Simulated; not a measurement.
# Li3TaO4: what the fields show

Input

```
crystal:
  lattice:
    - [0.0, -4.0881756828, 0.0]
    - [-4.0881756828, 0.0, 0.0]
    - [0.0, 0.0, -8.5216446897]
  atoms:
    - { symbol: Li, position: [0.0, 0.0, 0.5] }
    - { symbol: Li, position: [0.5, 0.5, 1.0] }
    - { symbol: Li, position: [0.5, 0.0, 0.25] }
    - { symbol: Li, position: [0.0, 0.5, 0.75] }
    - { symbol: Li, position: [0.0, 0.5, 0.25] }
    - { symbol: Li, position: [0.5, 0.0, 0.75] }
    - { symbol: Ta, position: [0.0, 0.0, 0.0] }
    - { symbol: Ta, position: [0.5, 0.5, 0.5] }
    - { symbol: O, position: [0.0, 0.5, 0.0] }
    - { symbol: O, position: [0.5, 0.0, 0.5] }
    - { symbol: O, position: [0.5, 0.5, 0.7249816815] }
    - { symbol: O, position: [1.0, 1.0, 0.2249816815] }
    - { symbol: O, position: [0.5, 0.0, 0.0] }
    - { symbol: O, position: [0.0, 0.5, 0.5] }
    - { symbol: O, position: [0.5, 0.5, 0.2750183185] }
    - { symbol: O, position: [1.0, 1.0, 0.7750183185] }
basis:
  ecutwfc: 500
kpoints:
  mp_grid: { grid: [6, 6, 4] }
hamiltonian:
  xc: r2scan
scf:
  occupations: { method: gaussian, width: 0.05 }
output:
  forces: true
  stress: true
  eigenvalues: true
  write_density: true
  write_potential: true
  elf: true
  volumetric_format: npy
```

Launched as:

```sh
dft run input.yaml --threads 2 --pin off --max-ram 5120MiB --backend cpu --events-out ev --progress --plain --runs-dir out
```

Below, planes, directions and counts refer to the conventional cell (a = 4.09 Å, b = 4.09 Å, c = 8.52 Å, α = 90.00°, β = 90.00°, γ = 90.00°).

Space group I4/mmm; a cell that goes back to a database of computed crystals (as listed there, or changed since), not necessarily the ambient phase.

Theory: DFT r2SCAN, scalar-relativistic, plane waves, PAW.

The density is the valence pseudo-density of a PAW calculation; it isn't the true density close to the nuclei.

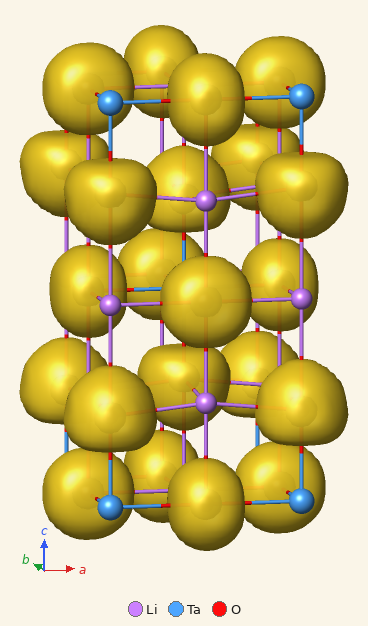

Figure 1. Isosurface of the electron localisation function at 0.65 (yellow), seen slightly off an axis. Core shells and regions of very low density are left out. Sticks mark near contacts.

**What do the ELF domains correspond to?**

At this value the surface marks out eight regions wrapped around O (the valence shell of each), counted in one cell of 16 atoms. Regions shared between cells count once. Along the contacts the grid gives the following. Ta–O (1.92 Å): the ELF peaks at about 0.80 in the valence shell of O, 0.6 Å from its nucleus, and drops to about 0.25 between the two atoms; no localised pair shows between them. Li–O (2.04 Å): the ELF peaks at about 0.80 in the valence shell of O, 0.7 Å from its nucleus, and falls to about 0 next to Li (a closed-shell, largely ionic contact).

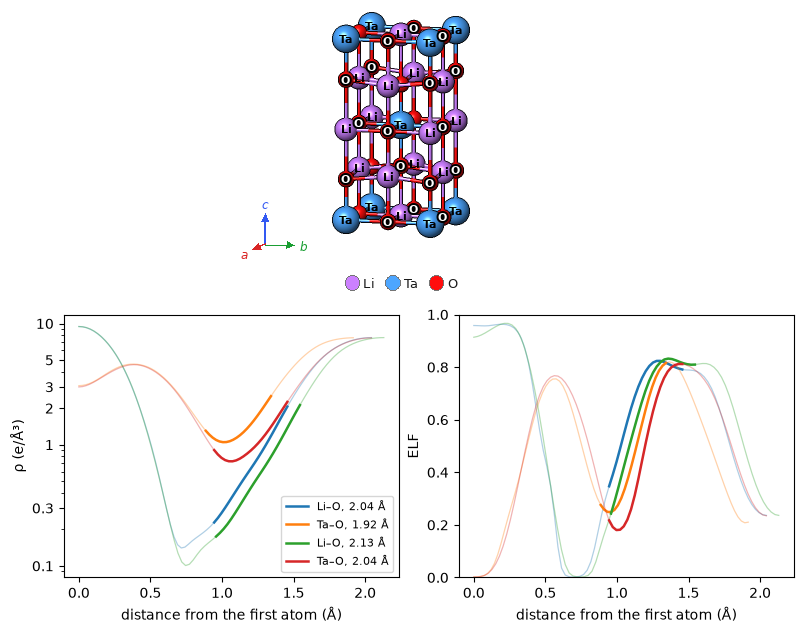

Figure 2. Valence pseudo-density and electron localisation function along straight lines between neighbouring atoms. Thin, pale parts lie inside the atomic spheres. The structure is drawn too.

**What can be read from the curves?**

Li–O (2.04 Å): ρ is about 0.3 e/Å³ halfway; the ELF peaks at about 0.80 in the valence shell of O, 0.7 Å from its nucleus, and falls to about 0 next to Li (an ionic contact with no shared pair).
Ta–O (1.92 Å): the density is about 1.1 e/Å³ at the midpoint; the ELF peaks at about 0.80 in the valence shell of O, 0.6 Å from its nucleus, and drops to about 0.25 between the two atoms; no localised pair shows between them.
Li–O (2.13 Å): ρ at the midpoint is about 0.25 e/Å³; the ELF peaks at about 0.85 in the valence shell of O, 0.8 Å from its nucleus, and falls to about 0 next to Li; a closed-shell, largely ionic contact.
Ta–O (2.04 Å): ρ is about 0.75 e/Å³ halfway; the ELF peaks at about 0.80 in the valence shell of O, 0.6 Å from its nucleus, and drops to about 0.20 between the two atoms: no shared electron pair shows on this line.

**Does the calculation give a band gap?**

It is gapped, with a Kohn–Sham gap of 2.1 eV at the computed k-points (the band edges may lie off the mesh, which would make the gap smaller).

Timing: the r2SCAN single point behind this (16 atoms in its input) took 13 s (wall time) on 2 threads of Intel Xeon 6975P-C (Granite Rapids), with a peak memory of 0.83 GiB. The host was shared, and the program was a development build.
